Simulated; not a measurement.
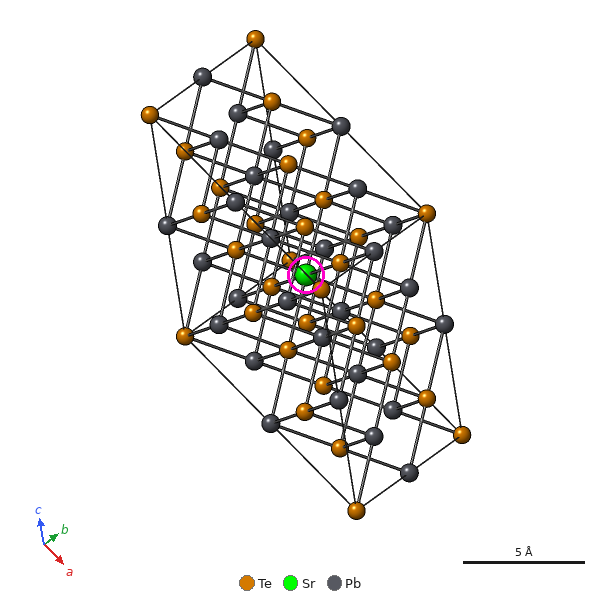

Ball-and-stick representation of a periodic structure, projected slightly off an axis. One supercell is outlined, and atoms on its boundary appear in each equivalent place. The host is TePb, in a cell of 32 sites, and the cell is neutral. A ring marks the defect's site.

Q: Describe the defect.

A: Strontium on a lead site (a substitutional impurity). It is bonded to six Te in an octahedral arrangement at about 3.3 Å.

The atoms were relaxed in the host's cell with DFT PBE, scalar-relativistic, plane waves, PAW.

The PBE relaxation behind this (32 atoms in its input) took 14 s of wall time on 8 threads of Intel Xeon 6975P-C (Granite Rapids), with a peak memory of 3.3 GiB. The machine was shared with other jobs. The program was a development build.
